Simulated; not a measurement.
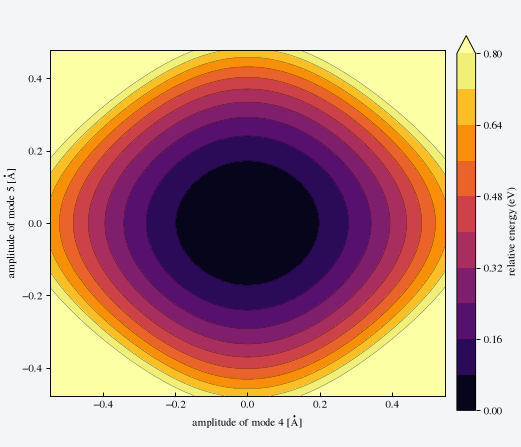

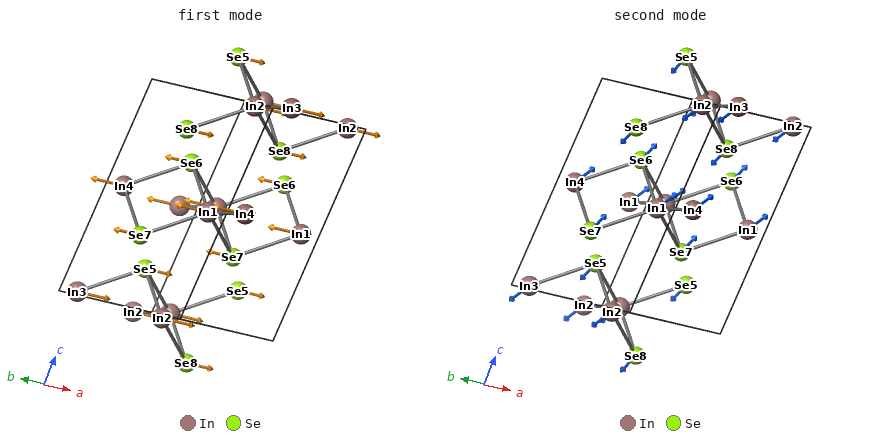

Energy landscape of InSe (C2/m, No. 12; 8 atoms in the cell). 
- The energy is mapped over two normal modes frozen in (zone-centre modes of the 8-atom cell of this scan, which folds in the wave vector (0, 0, 1/2) of the primitive cell).
- First axis: amplitude of mode 4 (41 cm⁻¹), largest displacement. Second axis: amplitude of mode 5 (47 cm⁻¹), largest displacement.
- Nothing is relaxed (the cell and all other modes fixed).
- The scan uses an 11 × 11 grid; 36 points were computed and 85 follow by symmetry.
- Points are written as (first, second).
- Energies are in eV per cell, from the lowest grid point.
- Computed with an electronic-structure code, DFT PBEsol, scalar-relativistic, plane waves, PAW. Settings: cutoff 420 eV, k-mesh 8×8×4 in the order of the run's cell vectors, gaussian smearing 0.05 eV, no spin polarisation.

In the figure: filled contours, one colour for all values above the top of the scale. Between grid points the surface is interpolated. The second picture is the structure at the lowest point

Q: Where are the wells?

A: The lowest grid point is at (0.000 Å, 0.000 Å). No other kind of well shows on this grid. The highest grid point, (−0.546 Å, −0.477 Å), lies 2.10 eV above the lowest. The gap on the k-mesh is 0.7 eV at the lowest point and runs from 0.4 to 0.8 eV over the map.

Grid values (eV):

| second ↓, first → | −0.546 | −0.437 | −0.328 | −0.218 | −0.109 | 0.000 | 0.109 | 0.218 | 0.328 | 0.437 | 0.546 |
| --- | --- | --- | --- | --- | --- | --- | --- | --- | --- | --- | --- |
| 0.477 | 2.10 | 1.59 | 1.20 | 0.92 | 0.75 | 0.70 | 0.75 | 0.92 | 1.20 | 1.59 | 2.10 |
| 0.382 | 1.53 | 1.13 | 0.82 | 0.60 | 0.47 | 0.43 | 0.47 | 0.60 | 0.82 | 1.13 | 1.53 |
| 0.286 | 1.11 | 0.79 | 0.54 | 0.37 | 0.26 | 0.23 | 0.26 | 0.37 | 0.54 | 0.79 | 1.11 |
| 0.191 | 0.83 | 0.57 | 0.36 | 0.21 | 0.13 | 0.10 | 0.13 | 0.21 | 0.36 | 0.57 | 0.83 |
| 0.095 | 0.67 | 0.44 | 0.25 | 0.13 | 0.05 | 0.02 | 0.05 | 0.13 | 0.25 | 0.44 | 0.67 |
| 0.000 | 0.62 | 0.39 | 0.22 | 0.10 | 0.02 | 0.00 | 0.02 | 0.10 | 0.22 | 0.39 | 0.62 |
| −0.095 | 0.67 | 0.44 | 0.25 | 0.13 | 0.05 | 0.02 | 0.05 | 0.13 | 0.25 | 0.44 | 0.67 |
| −0.191 | 0.83 | 0.57 | 0.36 | 0.21 | 0.13 | 0.10 | 0.13 | 0.21 | 0.36 | 0.57 | 0.83 |
| −0.286 | 1.11 | 0.79 | 0.54 | 0.37 | 0.26 | 0.23 | 0.26 | 0.37 | 0.54 | 0.79 | 1.11 |
| −0.382 | 1.53 | 1.13 | 0.82 | 0.60 | 0.47 | 0.43 | 0.47 | 0.60 | 0.82 | 1.13 | 1.53 |
| −0.477 | 2.10 | 1.59 | 1.20 | 0.92 | 0.75 | 0.70 | 0.75 | 0.92 | 1.20 | 1.59 | 2.10 |

The input of one point:

```yaml
crystal:
  lattice:
    - [0.0, -4.1107370887, 0.0]
    - [-5.8757745962, 2.0553685443, 0.0050495376]
    - [3.2103428449, 0.0, -8.5407466019]
  atoms:
    - { symbol: In, position: [0.114219235, 0.2284384699, 0.4855631523] }
    - { symbol: In, position: [0.114219235, 0.2284384699, 0.9855631523] }
    - { symbol: In, position: [0.885780765, 0.7715615301, 0.0144368477] }
    - { symbol: In, position: [0.885780765, 0.7715615301, 0.5144368477] }
    - { symbol: Se, position: [0.345317622, 0.6906352439, 0.181288215] }
    - { symbol: Se, position: [0.345317622, 0.6906352439, 0.681288215] }
    - { symbol: Se, position: [0.654682378, 0.3093647561, 0.318711785] }
    - { symbol: Se, position: [0.654682378, 0.3093647561, 0.818711785] }
basis:
  ecutwfc: 420
kpoints:
  mp_grid: { grid: [8, 8, 4] }
hamiltonian:
  xc: pbesol
  pseudopotentials: { kind: paw, paw: { folder: soft_1 } }
scf:
  occupations: { method: gaussian, width: 0.05 }
output:
  forces: true
  stress: true
  eigenvalues: true
  write_density: true
  write_potential: true
  elf: true
  volumetric_format: npy
```

Time for the 36 points that were run: 14 min on 4 threads of Arm Neoverse V2, on a shared host.
